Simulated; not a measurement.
```
CELL_PARAMETERS angstrom
4.84578 -2.79771 -5.21394
-4.84578 -2.79771 -5.21394
0.00000 5.59542 -5.21394
ATOMIC_POSITIONS crystal
Na 0.27460 0.27460 0.94127
Zn 0.94397 0.28041 0.27670
Zn 0.61003 0.94397 0.94707
Zn 0.61003 0.28041 0.61063
Zn 0.28041 0.94397 0.27670
Zn 0.94397 0.61003 0.94707
Zn 0.94593 0.94593 0.61260
Zn 0.61281 0.61281 0.27948
Zn 0.28041 0.61003 0.61063
Zn 0.22256 0.55672 0.22339
Zn 0.88982 0.55555 0.55649
Zn 0.55672 0.22256 0.22339
Zn 0.55672 0.55672 0.88922
Zn 0.22034 0.22034 0.55198
Zn 0.88982 0.88982 0.22222
Zn 0.88531 0.22034 0.88700
Zn 0.55555 0.88982 0.55649
Zn 0.22034 0.88531 0.88700
O 0.13442 0.13442 0.80109
O 0.81957 0.15219 0.15046
O 0.48379 0.81957 0.81885
O 0.48379 0.15219 0.48624
O 0.15219 0.81957 0.15046
O 0.81957 0.48379 0.81885
O 0.81815 0.81815 0.48481
O 0.48589 0.48589 0.15255
O 0.15219 0.48379 0.48624
O 0.08052 0.44445 0.11112
O 0.76299 0.42976 0.42966
O 0.44445 0.08052 0.11112
O 0.44445 0.44445 0.74719
O 0.09357 0.09357 0.42361
O 0.76299 0.76299 0.09643
O 0.75694 0.09357 0.76024
O 0.42976 0.76299 0.42966
O 0.09357 0.75694 0.76024
```

The program warned that a starting moment wasn't kept; spin-polarised, but the moments vanished.

Method: DFT PBEsol, scalar-relativistic, plane waves, PAW.

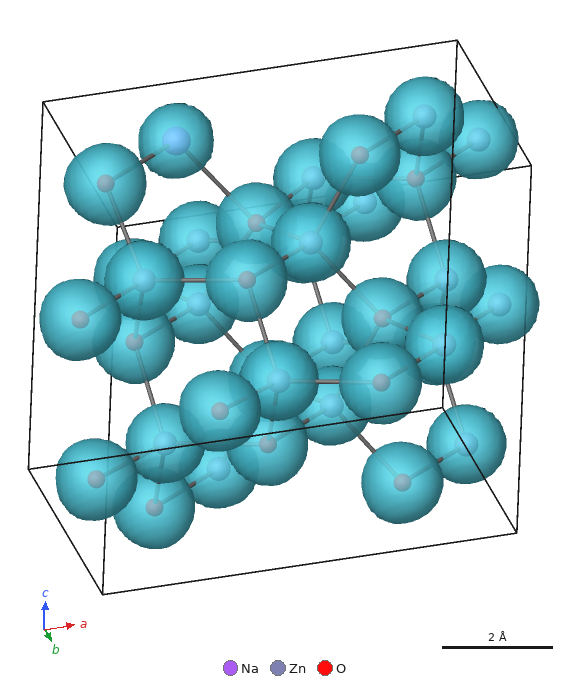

NaZn₁₇O₁₈ (cell with a defect). Isosurface of the valence charge density (pseudo) at 1 e/Å³ (cyan), seen at an oblique angle. Sticks mark near contacts.

The density is the valence pseudo-density of a PAW calculation; it isn't the true density close to the nuclei.

Which contacts does the surface bridge?

At this value the density breaks into separate islands; it holds about 70 % of the electrons treated as valence (semicore included). It bridges none of the near contacts. It is pinched off along the sampled Zn–O (1.91 Å), Na–O (2.17 Å) and Zn–O (1.96 Å) contacts. On the grid the lowest density along these lines, outside the cores, is 0.69 e/Å³ (Zn–O, 1.91 Å), 0.23 e/Å³ (Na–O, 2.17 Å) and 0.61 e/Å³ (Zn–O, 1.96 Å).

The PBEsol relaxation behind this (36 atoms in its input) took 2 min of wall time on 8 threads of Arm Neoverse N1, with a peak memory of 1.9 GiB. Launch command: `dft run input.yaml --threads 8 --pin off --max-ram 16384MiB --backend cpu --events-out ev --progress --plain --runs-dir out`. The host was shared, so the time is rough. The program was a development build.
